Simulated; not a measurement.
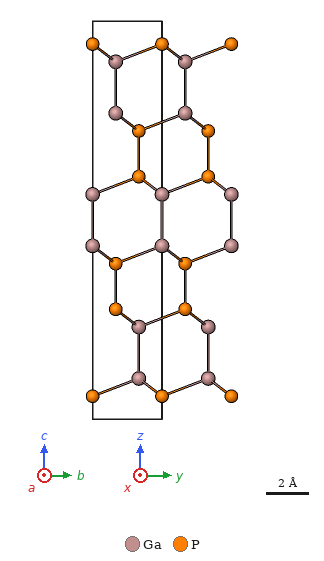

Solid GaP (R-3m): the cell is strained along z alone, with the atoms kept at their fractional coordinates. x, y and z are the Cartesian axes of the input. The picture shows the reference cell. Style: ball-and-stick. Shown: the conventional cell (3 times the calculation's cell), repeated 2 × 2 × 1 with one cell outlined, along the a axis. Lengths and directions refer to the drawn axes.

The calculation used DFT PBEsol, scalar-relativistic, plane waves, PAW. Set-up: plane-wave cutoff 420 eV; k-point mesh 12 × 12 × 12; occupations cold; smearing width 0.1 eV; no spin polarisation. Energies (free energies at the smearing named) are counted from the cell as listed in its source, which wasn't relaxed.

Input
```yaml
crystal:
  lattice:
    - [1.9430151755, 1.1218003346, 6.4308101003]
    - [-1.9430151755, 1.1218003346, 6.4308101003]
    - [0.0, -2.2436006692, 6.4308101003]
  atoms:
    - { symbol: Ga, position: [0.435372, 0.435372, 0.435372] }
    - { symbol: Ga, position: [0.564628, 0.564628, 0.564628] }
    - { symbol: P, position: [0.057389, 0.057389, 0.057389] }
    - { symbol: P, position: [0.942611, 0.942611, 0.942611] }
basis:
  ecutwfc: 420
kpoints:
  mp_grid: { grid: [12, 12, 12] }
hamiltonian:
  xc: pbesol
scf:
  occupations: { method: cold, width: 0.1 }
output:
  forces: true
  stress: true
  eigenvalues: true
```

Launched with:
```bash
dft run input.yaml --threads 1 --pin off --max-ram 2560MiB --backend cpu --events-out ev --progress --plain --runs-dir out
```

Give the energy at each point (the strain: −0.0200, −0.0150, −0.0100, −0.0050, 0.0000, 0.0050, 0.0100, 0.0150, 0.0175, 0.0200).

Answer.
```csv
strain,energy change (meV/atom)
−0.0200,−1.0
−0.0150,−1.9
−0.0100,−2.0
−0.0050,−1.3
0.0000,0.0
0.0050,2.0
0.0100,4.7
0.0150,7.9
0.0175,9.8
0.0200,11.8
```

The lowest computed point lies at the strain −0.01 (−2.0 meV/atom). The end points stand at −1.0 meV/atom (−0.02) and 11.8 meV/atom (0.02). The unrelaxed reference is under a pressure of −2.8 GPa, which tilts the curve. The distortion keeps the space group R-3m. At the strain −0.02 the cell of the drawing goes c 19.292 → 18.907 Å.

Run times: 10 of the runs behind this (PBEsol single point; inputs of 4 atoms) took 35 to 36 s of wall time each (median 35 s), on one thread of Arm Neoverse N1. The hosts were shared with other jobs. The program was a development build.
